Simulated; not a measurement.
## Electronic structure of Zn$_{2}$SeS in real space

```
Zn Se S
1.0
     0.00000   -6.72728    0.00000
    -3.88400    0.00000    0.00000
     0.00000    0.56038  -19.05179
Zn Se S
12 6 6
Direct
  0.43528 0.50000 0.22304
  0.93528 0.00000 0.22304
  0.32415 0.00000 0.88970
  0.82415 0.50000 0.88970
  0.12971 0.50000 0.55637
  0.62971 0.00000 0.55637
  0.47757 0.50000 0.73068
  0.97757 0.00000 0.73068
  0.28313 0.00000 0.39734
  0.78313 0.50000 0.39734
  0.08870 0.50000 0.06401
  0.58870 0.00000 0.06401
  0.46690 0.50000 0.60260
  0.96690 0.00000 0.60260
  0.27246 0.00000 0.26927
  0.77246 0.50000 0.26927
  0.16133 0.50000 0.93593
  0.66133 0.00000 0.93593
  0.42515 0.50000 0.10149
  0.92515 0.00000 0.10149
  0.31402 0.00000 0.76815
  0.81402 0.50000 0.76815
  0.11959 0.50000 0.43482
  0.61959 0.00000 0.43482
```

Space group Cm; a cell that goes back to a database of computed crystals (as listed there, or changed since), not necessarily the ambient phase; not relaxed (largest force 0.4 eV/Å).

The calculation used DFT PBEsol, scalar-relativistic, plane waves, PAW.

The density is the valence pseudo-density of a PAW calculation; it isn't the true density close to the nuclei.

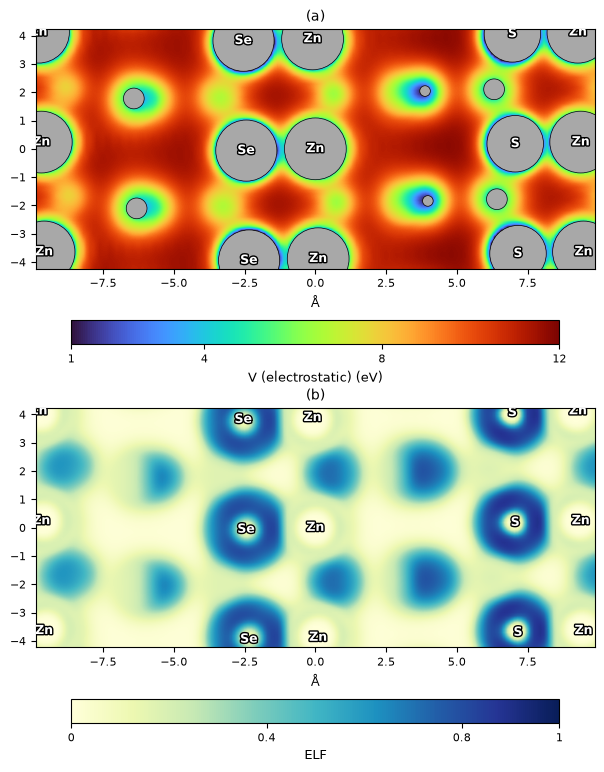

Figure 1. (a) electrostatic potential (local pseudopotential plus Hartree) felt by an electron; (b) ELF on the (110) plane of the conventional cell. Grey discs cover the atomic cores in the potential map.

**What does the map show?**

The plane passes through Zn, Se and S nuclei.
Zn–S (2.32 Å): the ELF peaks at about 0.90 in the valence shell of S, 0.9 Å from its nucleus, and is about 0.55 at the midpoint.
Outside the cores the potential energy rises away from the atoms and is highest about 2.3 Å from the nearest atoms; its zero is arbitrary.

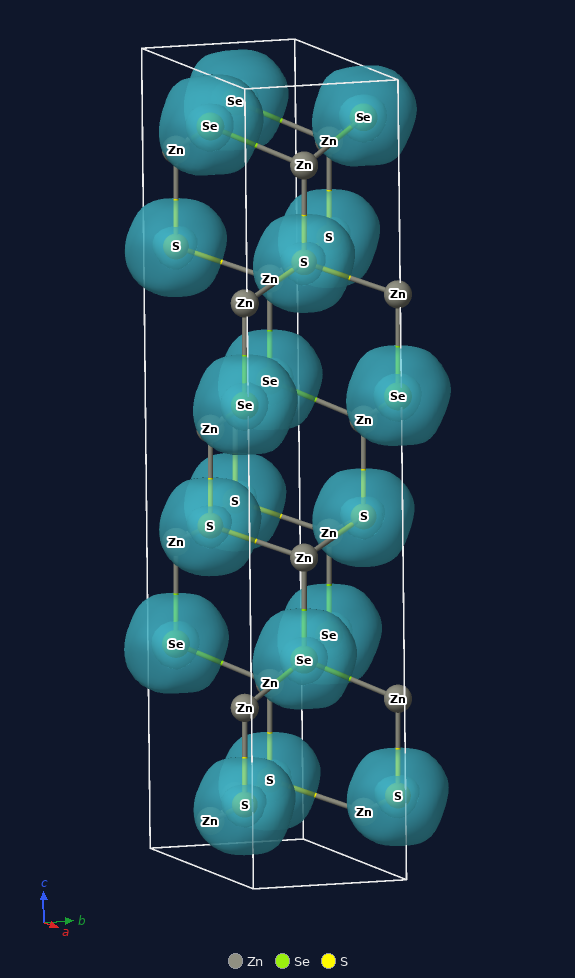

Figure 2. Isosurface of the ELF at 0.65 (cyan), seen slightly off an axis. Only the valence region is drawn (cores and ρ < 0.01 e/Å³ removed). Sticks mark near contacts.

**Identify the bonds, lone pairs and shells in this picture.**

At this value the surface marks out six regions wrapped around S (the valence shell of each) and six regions wrapped around Se (the valence shell of each), counted in one cell of 24 atoms. Regions shared between cells count once. Along the contacts the grid gives the following. Zn–Se (2.41 Å): the ELF is about 0.60 at the midpoint.

**Does the calculation give a band gap?**

It is gapped, with a Kohn–Sham gap of 1.4 eV at the computed k-points (the band edges may lie off the mesh, which would make the gap smaller).

The PBEsol single point behind this (12 atoms in its input) took 49 s of wall time on 2 threads of AMD EPYC 7B13 (Zen 3), with a peak memory of 0.98 GiB. Command: `dft run input.yaml --threads 2 --pin off --max-ram 5120MiB --backend cpu --events-out ev --progress --plain --runs-dir out`. The host was shared, so the time is rough. The program was a development build.
